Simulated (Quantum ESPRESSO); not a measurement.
## Electronic-structure run of MgS (part 2 of 2)

The same run, continued: MgS (P6₃mc, 4 atoms in the cell); Kohn-Sham DFT of a periodic cell, r2SCAN, SG15 PBE 1.2, no spin polarisation (Quantum ESPRESSO 7.5); cutoff 952.4 eV, 6×6×3 k-mesh, fermi-dirac of 0.05 eV. The structure derives from a Materials Project entry.

Geometry of the input (Å; fractional positions):
```
4.0346  0.0000  0.0000
-2.0173  3.4941  0.0000
0.0000  0.0000  6.4323
S  0.6667  0.3333  0.8792
S  0.3333  0.6667  0.3792
Mg 0.3333  0.6667  0.9958
Mg 0.6667  0.3333  0.4958
```

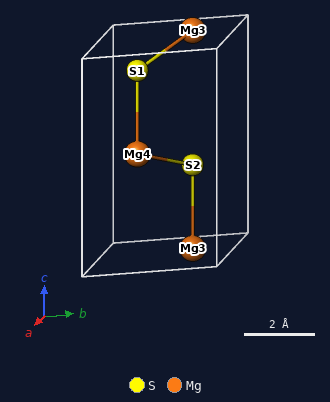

Figure 1. The structure (ball-and-stick view of the cell of the calculation, seen slightly off an axis; atoms are numbered from 1 in the order of the input). An atom can appear more than once, as a periodic image.

The program's output, continued
```
          k = 0.0000-0.6058 0.0000 (  6060 PWs)   bands (ev):

   -73.7503 -73.7502 -38.5293 -38.5283 -38.5195 -38.5192 -38.5182 -38.5175
    -8.0246  -7.7793   0.2501   0.8321   1.3864   2.0126   2.3464   2.7931
     8.5695   8.9826   9.7177  11.4222  12.2448  12.6764  13.0929  15.2778

          k = 0.0000-0.6058 0.2194 (  6054 PWs)   bands (ev):

   -73.7503 -73.7502 -38.5291 -38.5286 -38.5194 -38.5192 -38.5180 -38.5177
    -7.9613  -7.8384   0.0888   0.3640   2.0517   2.1832   2.5698   2.6207
     8.2419   8.7408  10.2994  10.6370  12.2756  12.6783  13.9130  14.4346

          k = 0.1749 0.1010 0.0000 (  6021 PWs)   bands (ev):

   -73.7502 -73.7500 -38.5302 -38.5277 -38.5181 -38.5178 -38.5176 -38.5172
    -8.5634  -7.8961   0.2517   1.9392   2.3445   2.4797   3.0386   3.1565
     8.2413   9.3984  10.8698  11.3225  12.0786  12.1655  12.6298  12.7180

          k = 0.1749 0.1010 0.2194 (  6055 PWs)   bands (ev):

   -73.7503 -73.7503 -38.5296 -38.5283 -38.5180 -38.5177 -38.5176 -38.5174
    -8.4123  -8.0805   0.7275   1.7317   2.2298   2.6080   2.8021   2.8864
     8.8782   9.6265  10.6115  10.9317  11.6073  11.9978  12.5374  12.6188

          k = 0.1749 0.1010-0.2194 (  6055 PWs)   bands (ev):

   -73.7503 -73.7503 -38.5296 -38.5283 -38.5180 -38.5177 -38.5176 -38.5174
    -8.4123  -8.0805   0.7275   1.7317   2.2298   2.6080   2.8021   2.8864
     8.8782   9.6265  10.6115  10.9317  11.6073  11.9979  12.5374  12.6189

          k = 0.1749 0.3029 0.0000 (  6032 PWs)   bands (ev):

   -73.7503 -73.7501 -38.5298 -38.5279 -38.5187 -38.5184 -38.5180 -38.5175
    -8.3336  -7.8107   0.6451   1.3341   1.3353   2.2125   2.7099   2.9072
     9.3907  10.0340  10.2349  10.3902  11.5224  11.9300  13.0071  13.3509

          k = 0.1749 0.3029 0.2194 (  6036 PWs)   bands (ev):

   -73.7502 -73.7501 -38.5294 -38.5284 -38.5186 -38.5184 -38.5179 -38.5176
    -8.2110  -7.9501   0.6514   1.0534   1.9526   2.1550   2.5216   2.8373
     9.2219   9.7219  10.6686  10.6882  11.5491  12.1352  12.3287  13.3336

          k = 0.1749 0.3029-0.2194 (  6036 PWs)   bands (ev):

   -73.7502 -73.7501 -38.5294 -38.5284 -38.5186 -38.5184 -38.5179 -38.5176
    -8.2110  -7.9501   0.6514   1.0534   1.9526   2.1550   2.5216   2.8373
     9.2219   9.7219  10.6686  10.6882  11.5491  12.1352  12.3287  13.3336

          k = 0.1749 0.5048 0.0000 (  6040 PWs)   bands (ev):

   -73.7502 -73.7502 -38.5293 -38.5283 -38.5192 -38.5190 -38.5184 -38.5177
    -8.0344  -7.7718   0.5253   0.9586   1.3537   1.6620   2.3924   2.4188
     8.9898   9.5890  10.3393  11.4552  11.6179  12.5778  12.8565  14.5488

          k = 0.1749 0.5048 0.2194 (  6059 PWs)   bands (ev):

   -73.7503 -73.7503 -38.5291 -38.5286 -38.5191 -38.5190 -38.5182 -38.5179
    -7.9673  -7.8358   0.3263   0.5336   1.6189   2.0389   2.2841   2.7585
     8.8528   9.5396  10.3225  11.0930  11.3919  12.4519  13.2797  13.9376

          k = 0.1749 0.5048-0.2194 (  6059 PWs)   bands (ev):

   -73.7503 -73.7503 -38.5291 -38.5286 -38.5191 -38.5190 -38.5182 -38.5179
    -7.9673  -7.8358   0.3263   0.5336   1.6189   2.0389   2.2841   2.7585
     8.8528   9.5396  10.3225  11.0930  11.3919  12.4519  13.2797  13.9375

          k = 0.1749-0.5048 0.0000 (  6040 PWs)   bands (ev):

   -73.7502 -73.7502 -38.5293 -38.5283 -38.5192 -38.5190 -38.5184 -38.5177
    -8.0344  -7.7718   0.5253   0.9586   1.3537   1.6620   2.3924   2.4188
     8.9898   9.5890  10.3393  11.4552  11.6179  12.5778  12.8565  14.5488

          k = 0.1749-0.5048 0.2194 (  6059 PWs)   bands (ev):

   -73.7503 -73.7503 -38.5291 -38.5286 -38.5191 -38.5190 -38.5182 -38.5179
    -7.9673  -7.8358   0.3263   0.5336   1.6189   2.0389   2.2841   2.7585
     8.8528   9.5396  10.3225  11.0930  11.3919  12.4519  13.2797  13.9376

          k = 0.1749-0.5048-0.2194 (  6059 PWs)   bands (ev):

   -73.7503 -73.7503 -38.5291 -38.5286 -38.5191 -38.5190 -38.5182 -38.5179
    -7.9673  -7.8358   0.3263   0.5336   1.6189   2.0389   2.2841   2.7585
     8.8528   9.5396  10.3225  11.0930  11.3919  12.4519  13.2797  13.9376

          k = 0.1749-0.3029 0.0000 (  6032 PWs)   bands (ev):

   -73.7503 -73.7501 -38.5298 -38.5279 -38.5187 -38.5184 -38.5180 -38.5175
    -8.3336  -7.8107   0.6451   1.3341   1.3353   2.2125   2.7099   2.9072
     9.3907  10.0340  10.2349  10.3902  11.5224  11.9300  13.0071  13.3509

          k = 0.1749-0.3029 0.2194 (  6036 PWs)   bands (ev):

   -73.7502 -73.7501 -38.5294 -38.5284 -38.5186 -38.5184 -38.5179 -38.5176
    -8.2110  -7.9501   0.6514   1.0534   1.9526   2.1550   2.5216   2.8373
     9.2219   9.7219  10.6686  10.6882  11.5491  12.1352  12.3287  13.3336

          k = 0.1749-0.3029-0.2194 (  6036 PWs)   bands (ev):

   -73.7502 -73.7501 -38.5294 -38.5284 -38.5186 -38.5184 -38.5179 -38.5176
    -8.2110  -7.9501   0.6514   1.0534   1.9526   2.1550   2.5216   2.8373
     9.2219   9.7219  10.6686  10.6882  11.5491  12.1352  12.3287  13.3336

          k = 0.1749-0.1010 0.0000 (  6021 PWs)   bands (ev):

   -73.7502 -73.7500 -38.5302 -38.5277 -38.5181 -38.5178 -38.5176 -38.5172
    -8.5634  -7.8961   0.2517   1.9392   2.3445   2.4797   3.0386   3.1565
     8.2413   9.3984  10.8698  11.3225  12.0786  12.1655  12.6298  12.7180

          k = 0.1749-0.1010 0.2194 (  6055 PWs)   bands (ev):

   -73.7503 -73.7503 -38.5296 -38.5283 -38.5180 -38.5177 -38.5176 -38.5174
    -8.4123  -8.0805   0.7275   1.7317   2.2298   2.6080   2.8021   2.8864
     8.8782   9.6265  10.6115  10.9317  11.6073  11.9978  12.5374  12.6188

          k = 0.1749-0.1010-0.2194 (  6055 PWs)   bands (ev):

   -73.7503 -73.7503 -38.5296 -38.5283 -38.5180 -38.5177 -38.5176 -38.5174
    -8.4123  -8.0805   0.7275   1.7317   2.2298   2.6080   2.8021   2.8864
     8.8782   9.6265  10.6115  10.9317  11.6073  11.9978  12.5374  12.6188

          k = 0.3498 0.2019 0.0000 (  6052 PWs)   bands (ev):

   -73.7504 -73.7501 -38.5297 -38.5280 -38.5190 -38.5186 -38.5180 -38.5174
    -8.2436  -7.7897   0.6823   0.9152   1.2938   2.1526   2.7687   2.8776
     8.8773   9.3520   9.8647  11.6146  11.6934  12.4463  12.6492  14.1675

          k = 0.3498 0.2019 0.2194 (  6058 PWs)   bands (ev):

   -73.7504 -73.7502 -38.5293 -38.5285 -38.5189 -38.5187 -38.5179 -38.5176
    -8.1351  -7.9084   0.4426   0.7808   1.8669   2.3129   2.6725   2.7173
     8.5735   9.1762  10.3958  10.9567  12.4011  12.4021  12.9823  13.8591

          k = 0.3498 0.2019-0.2194 (  6058 PWs)   bands (ev):

   -73.7504 -73.7502 -38.5293 -38.5285 -38.5189 -38.5187 -38.5179 -38.5176
    -8.1351  -7.9084   0.4426   0.7808   1.8669   2.3129   2.6725   2.7173
     8.5735   9.1762  10.3958  10.9567  12.4011  12.4021  12.9823  13.8592

          k = 0.3498 0.4039 0.0000 (  6040 PWs)   bands (ev):

   -73.7502 -73.7502 -38.5293 -38.5283 -38.5192 -38.5190 -38.5184 -38.5177
    -8.0344  -7.7718   0.5253   0.9586   1.3537   1.6620   2.3924   2.4188
     8.9898   9.5890  10.3393  11.4552  11.6179  12.5778  12.8565  14.5488

          k = 0.3498 0.4039 0.2194 (  6059 PWs)   bands (ev):

   -73.7503 -73.7503 -38.5291 -38.5286 -38.5191 -38.5190 -38.5182 -38.5179
    -7.9673  -7.8358   0.3263   0.5336   1.6189   2.0389   2.2841   2.7585
     8.8528   9.5396  10.3225  11.0930  11.3919  12.4519  13.2796  13.9375

          k = 0.3498 0.4039-0.2194 (  6059 PWs)   bands (ev):

   -73.7503 -73.7503 -38.5291 -38.5286 -38.5191 -38.5190 -38.5182 -38.5179
    -7.9673  -7.8358   0.3263   0.5336   1.6189   2.0389   2.2841   2.7585
     8.8528   9.5396  10.3225  11.0930  11.3919  12.4519  13.2797  13.9376

          k = 0.3498 0.6058 0.0000 (  6102 PWs)   bands (ev):

   -73.7505 -73.7505 -38.5288 -38.5287 -38.5190 -38.5190 -38.5189 -38.5181
    -7.8449  -7.8449   0.7629   1.0106   1.0106   1.8895   1.9258   1.9258
     8.5809  10.7999  11.2994  11.2994  11.9734  11.9734  13.3856  14.5043

          k = 0.3498 0.6058 0.2194 (  6054 PWs)   bands (ev):

   -73.7503 -73.7502 -38.5288 -38.5288 -38.5189 -38.5189 -38.5187 -38.5183
    -7.8401  -7.8401   0.5767   0.5767   0.9932   1.5441   2.5735   2.5735
     9.4252  10.0192  10.0192  10.6295  12.4210  12.4210  13.1553  13.9359

          k = 0.3498 0.6058-0.2194 (  6054 PWs)   bands (ev):

   -73.7503 -73.7502 -38.5288 -38.5288 -38.5189 -38.5189 -38.5187 -38.5183
    -7.8401  -7.8401   0.5767   0.5767   0.9932   1.5441   2.5735   2.5735
     9.4252  10.0192  10.0192  10.6295  12.4210  12.4210  13.1553  13.9359

          k = 0.3498-0.4039 0.0000 (  6040 PWs)   bands (ev):

   -73.7502 -73.7502 -38.5293 -38.5283 -38.5192 -38.5190 -38.5184 -38.5177
    -8.0344  -7.7718   0.5253   0.9586   1.3537   1.6620   2.3924   2.4188
     8.9898   9.5890  10.3393  11.4552  11.6179  12.5778  12.8565  14.5488

          k = 0.3498-0.4039 0.2194 (  6059 PWs)   bands (ev):

   -73.7503 -73.7503 -38.5291 -38.5286 -38.5191 -38.5190 -38.5182 -38.5179
    -7.9673  -7.8358   0.3263   0.5336   1.6189   2.0389   2.2841   2.7585
     8.8528   9.5396  10.3225  11.0930  11.3919  12.4519  13.2797  13.9376

          k = 0.3498-0.4039-0.2194 (  6059 PWs)   bands (ev):

   -73.7503 -73.7503 -38.5291 -38.5286 -38.5191 -38.5190 -38.5182 -38.5179
    -7.9673  -7.8358   0.3263   0.5336   1.6189   2.0389   2.2841   2.7585
     8.8528   9.5396  10.3225  11.0930  11.3919  12.4519  13.2796  13.9375

          k = 0.3498-0.2019 0.0000 (  6052 PWs)   bands (ev):

   -73.7504 -73.7501 -38.5297 -38.5280 -38.5190 -38.5186 -38.5180 -38.5174
    -8.2436  -7.7897   0.6823   0.9152   1.2938   2.1526   2.7687   2.8776
     8.8773   9.3520   9.8647  11.6146  11.6934  12.4463  12.6492  14.1675

          k = 0.3498-0.2019 0.2194 (  6058 PWs)   bands (ev):

   -73.7504 -73.7502 -38.5293 -38.5285 -38.5189 -38.5187 -38.5179 -38.5176
    -8.1351  -7.9084   0.4426   0.7808   1.8669   2.3129   2.6725   2.7173
     8.5735   9.1762  10.3958  10.9567  12.4011  12.4021  12.9823  13.8591

          k = 0.3498-0.2019-0.2194 (  6058 PWs)   bands (ev):

   -73.7504 -73.7502 -38.5293 -38.5285 -38.5189 -38.5187 -38.5179 -38.5176
    -8.1351  -7.9084   0.4426   0.7808   1.8669   2.3129   2.6725   2.7173
     8.5735   9.1762  10.3958  10.9567  12.4011  12.4021  12.9823  13.8590

          k = 0.3498 0.0000 0.0000 (  6032 PWs)   bands (ev):

   -73.7503 -73.7501 -38.5298 -38.5279 -38.5187 -38.5184 -38.5180 -38.5175
    -8.3336  -7.8107   0.6451   1.3341   1.3353   2.2125   2.7099   2.9072
     9.3907  10.0340  10.2349  10.3902  11.5224  11.9300  13.0071  13.3508

          k = 0.3498 0.0000 0.2194 (  6036 PWs)   bands (ev):

   -73.7502 -73.7501 -38.5294 -38.5284 -38.5186 -38.5184 -38.5179 -38.5176
    -8.2110  -7.9501   0.6514   1.0534   1.9526   2.1550   2.5216   2.8373
     9.2219   9.7219  10.6686  10.6882  11.5491  12.1352  12.3287  13.3336

          k = 0.3498 0.0000-0.2194 (  6036 PWs)   bands (ev):

   -73.7502 -73.7501 -38.5294 -38.5284 -38.5186 -38.5184 -38.5179 -38.5176
    -8.2110  -7.9501   0.6513   1.0534   1.9526   2.1550   2.5216   2.8373
     9.2219   9.7219  10.6686  10.6882  11.5491  12.1352  12.3287  13.3336

          k =-0.5246-0.3029 0.0000 (  6060 PWs)   bands (ev):

   -73.7503 -73.7502 -38.5293 -38.5283 -38.5195 -38.5192 -38.5182 -38.5175
    -8.0246  -7.7793   0.2501   0.8321   1.3864   2.0126   2.3464   2.7931
     8.5695   8.9826   9.7177  11.4222  12.2448  12.6764  13.0929  15.2779

          k =-0.5246-0.3029 0.2194 (  6054 PWs)   bands (ev):

   -73.7503 -73.7502 -38.5291 -38.5286 -38.5194 -38.5192 -38.5180 -38.5177
    -7.9613  -7.8384   0.0888   0.3640   2.0517   2.1832   2.5698   2.6207
     8.2419   8.7408  10.2994  10.6370  12.2756  12.6783  13.9130  14.4346

          k =-0.5246-0.1010 0.0000 (  6040 PWs)   bands (ev):

   -73.7502 -73.7502 -38.5293 -38.5283 -38.5192 -38.5190 -38.5184 -38.5177
    -8.0344  -7.7718   0.5253   0.9586   1.3537   1.6620   2.3924   2.4188
     8.9898   9.5890  10.3393  11.4552  11.6179  12.5778  12.8565  14.5488

          k =-0.5246-0.1010 0.2194 (  6059 PWs)   bands (ev):

   -73.7503 -73.7503 -38.5291 -38.5286 -38.5191 -38.5190 -38.5182 -38.5179
    -7.9673  -7.8358   0.3263   0.5336   1.6189   2.0389   2.2841   2.7585
     8.8528   9.5396  10.3225  11.0930  11.3919  12.4519  13.2797  13.9376

          k =-0.5246-0.1010-0.2194 (  6059 PWs)   bands (ev):

   -73.7503 -73.7503 -38.5291 -38.5286 -38.5191 -38.5190 -38.5182 -38.5179
    -7.9673  -7.8358   0.3263   0.5336   1.6189   2.0389   2.2841   2.7585
     8.8528   9.5396  10.3225  11.0930  11.3919  12.4519  13.2797  13.9376

          k =-0.5246 0.1010 0.0000 (  6040 PWs)   bands (ev):

   -73.7502 -73.7502 -38.5293 -38.5283 -38.5192 -38.5190 -38.5184 -38.5177
    -8.0344  -7.7718   0.5253   0.9586   1.3537   1.6620   2.3924   2.4188
     8.9898   9.5890  10.3393  11.4552  11.6179  12.5778  12.8565  14.5488

          k =-0.5246 0.1010 0.2194 (  6059 PWs)   bands (ev):

   -73.7503 -73.7503 -38.5291 -38.5286 -38.5191 -38.5190 -38.5182 -38.5179
    -7.9673  -7.8358   0.3263   0.5336   1.6189   2.0389   2.2841   2.7585
     8.8528   9.5396  10.3225  11.0930  11.3919  12.4519  13.2797  13.9376

          k =-0.5246 0.1010-0.2194 (  6059 PWs)   bands (ev):

   -73.7503 -73.7503 -38.5291 -38.5286 -38.5191 -38.5190 -38.5182 -38.5179
    -7.9673  -7.8358   0.3263   0.5336   1.6189   2.0389   2.2841   2.7585
     8.8528   9.5396  10.3225  11.0930  11.3919  12.4519  13.2797  13.9376

          k =-0.5246-0.9087 0.0000 (  6060 PWs)   bands (ev):

   -73.7503 -73.7502 -38.5293 -38.5283 -38.5195 -38.5192 -38.5182 -38.5175
    -8.0246  -7.7793   0.2501   0.8321   1.3864   2.0126   2.3464   2.7931
     8.5695   8.9826   9.7177  11.4222  12.2448  12.6764  13.0929  15.2778

          k =-0.5246-0.9087 0.2194 (  6054 PWs)   bands (ev):

   -73.7503 -73.7502 -38.5291 -38.5286 -38.5194 -38.5192 -38.5180 -38.5177
    -7.9613  -7.8384   0.0888   0.3640   2.0517   2.1832   2.5698   2.6207
     8.2419   8.7408  10.2994  10.6370  12.2756  12.6783  13.9130  14.4346

     the Fermi energy is     4.5243 ev

!    total energy              =    -258.91377906 Ry
     estimated scf accuracy    <          1.0E-09 Ry
     smearing contrib. (-TS)   =      -0.00000000 Ry
     internal energy E=F+TS    =    -258.91377906 Ry

     The total energy is F=E-TS. E is the sum of the following terms:
     one-electron contribution =    -168.69504275 Ry
     hartree contribution      =      81.51012736 Ry
     xc contribution           =     -37.35582435 Ry
     ewald contribution        =    -134.37303932 Ry

     convergence has been achieved in  10 iterations

     Forces acting on atoms (cartesian axes, Ry/au):

     atom    1 type  1   force =    -0.00000032    0.00000018   -0.00199235
     atom    2 type  1   force =     0.00000010    0.00000008   -0.00199165
     atom    3 type  2   force =     0.00000005   -0.00000006    0.00199199
     atom    4 type  2   force =     0.00000017   -0.00000021    0.00199201

     Total force =     0.003984     Total SCF correction =     0.000020

     Computing stress (Cartesian axis) and pressure

          total   stress  (Ry/bohr**3)                   (kbar)     P=        3.35
   0.00002960  -0.00000000  -0.00000000            4.35       -0.00       -0.00
  -0.00000000   0.00002960   0.00000000           -0.00        4.35        0.00
  -0.00000000   0.00000000   0.00000908           -0.00        0.00        1.34

=------------------------------------------------------------------------------=
   JOB DONE.
=------------------------------------------------------------------------------=
```

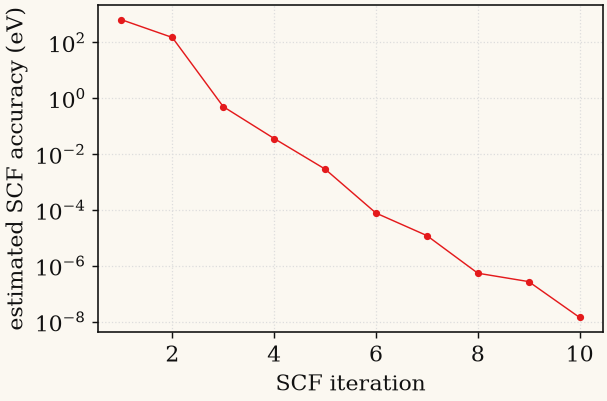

Figure 2. Convergence of the self-consistent field: estimated SCF accuracy against the iteration. The field takes 10 iterations in all.

Results in brief

| quantity | value |
| --- | --- |
| outcome | converged |
| space group (tolerance 0.01 Å) | P6₃mc (186) |
| electrons treated | 32 |
| free energy | −3522.7014 eV |
| Fermi energy | 4.524 eV |
| gap on the k-point mesh | 4.04 eV |
| gap on the band path | 4.04 eV |
| pressure | 0.33 GPa |
| largest force (length of the vector) | 0.051 eV/Å |
| hardware | 4 threads of Intel Xeon (Sapphire Rapids), 176 GiB of memory available, shared host |
| wall time | 6.3 min (CPU time 25 min) |
| peak memory | 0.48 GiB |

Notes

Further notes kept with the run: potentials made for another functional. Points of doubt noted for this run: potentials made for another functional.
